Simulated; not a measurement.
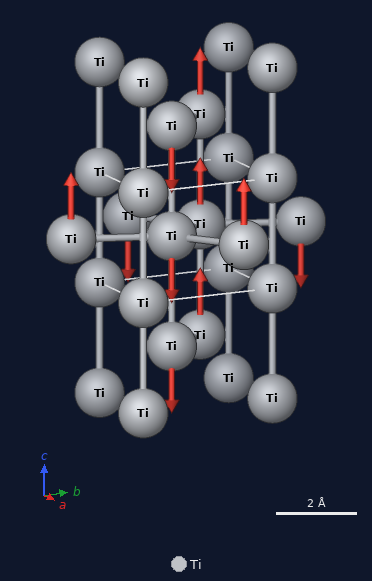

The lowest optical mode of a crystal of Ti relaxed at 5 GPa, space group P6/mmm (No. 191), at the zone centre. The red arrows are the displacements of the atoms (eigenvector over the root of the mass), of arbitrary overall length and sign. A ball-and-stick model of the cell of the calculation, seen slightly off an axis.

The calculation used DFT PBE, scalar-relativistic, plane waves, PAW. (plane-wave cutoff 420 eV; k-point mesh 12 × 12 × 14; occupations fermi dirac; smearing width 0.15 eV; target pressure 5 GPa; no spin polarisation)

The frequencies depend somewhat on the k-mesh and the smearing.

> Is this crystal at a minimum with respect to the drawn distortion?

Yes: this softest mode has a real frequency, and so have all others here. That speaks for this wave vector alone: the rest of the zone isn't judged here. This is the B₁g mode at 125 cm⁻¹, the lowest optical level, silent by symmetry (neither infrared- nor Raman-active). The Ti (1a) atoms stay at rest; all motion is along c; atoms of one kind move against one another, with no net shift of their sublattice.

Timing: the PBE phonon run behind this took 96 s (wall time) on one thread of Intel Xeon 6975P-C (Granite Rapids), with a peak memory of 1.6 GiB. Command: `dft run input.yaml --threads 1 --pin off --max-ram 3072MiB --backend cpu --events-out ev --progress --plain --runs-dir out`. The host was shared with other jobs. The program was a development build.
